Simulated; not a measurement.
System: TiAl₃.

```
Ti Al
1.0
     3.30825   -3.30825    0.00000
     0.00000    3.30825   -3.30825
     5.62403    5.62403    5.62403
Ti Al
3 9
Direct
  0.00000 0.00000 0.00000
  0.66667 0.33333 0.33333
  0.33333 0.66667 0.66667
  0.50000 0.00000 0.00000
  0.16667 0.33333 0.33333
  0.83333 0.66667 0.66667
  0.50000 0.50000 0.00000
  0.16667 0.83333 0.33333
  0.83333 0.16667 0.66667
  0.00000 0.50000 0.00000
  0.66667 0.83333 0.33333
  0.33333 0.16667 0.66667
```

Space group R-3m; a cell that goes back to a database of computed crystals (as listed there, or changed since), not necessarily the ambient phase; computed pressure about 47 GPa in this cell; computed without spin polarisation.

Computed with DFT PBEsol, scalar-relativistic, plane waves, PAW.

Question: What can the converged valence pseudo-density and electron localisation function tell about the bonding?

Answer: Ti–Al (2.34 Å): the density is about 0.44 e/Å³ at the midpoint; the ELF is about 0.40 at the midpoint.
Al–Al (2.34 Å): ρ is about 0.4 e/Å³ halfway; the ELF peaks at about 0.85 between the atoms.

Question: Does the calculation make it a metal, or give it a gap?

Answer: It is metallic or semimetallic at this level of theory: no gap opens.

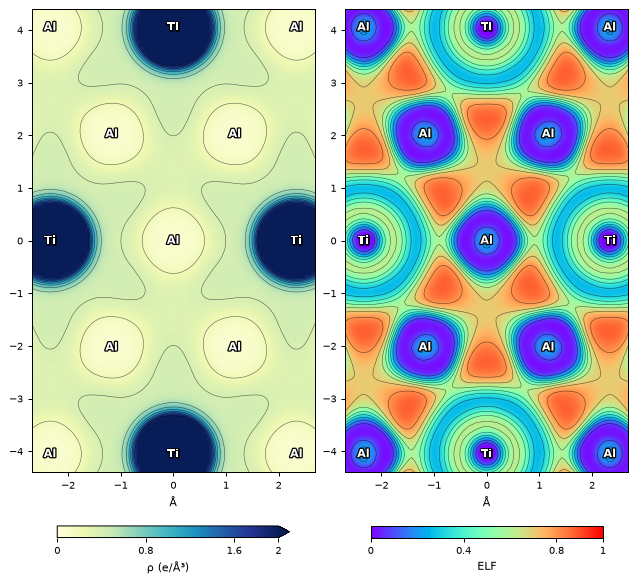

Computed valence pseudo-density and electron localisation function on the (001) plane of the conventional cell, in this order. 

Core electrons are frozen (PAW), and the valence fields are smoothed inside the atomic spheres.

The PBEsol single point behind this (4 atoms in its input) took 9.2 s of wall time on one thread of Intel Xeon 6975P-C (Granite Rapids), with a peak memory of 0.54 GiB. Launch command: `dft run input.yaml --threads 1 --pin off --max-ram 2560MiB --backend cpu --events-out ev --progress --plain --runs-dir out`. The host was shared, so the time is rough. The program was a development build.
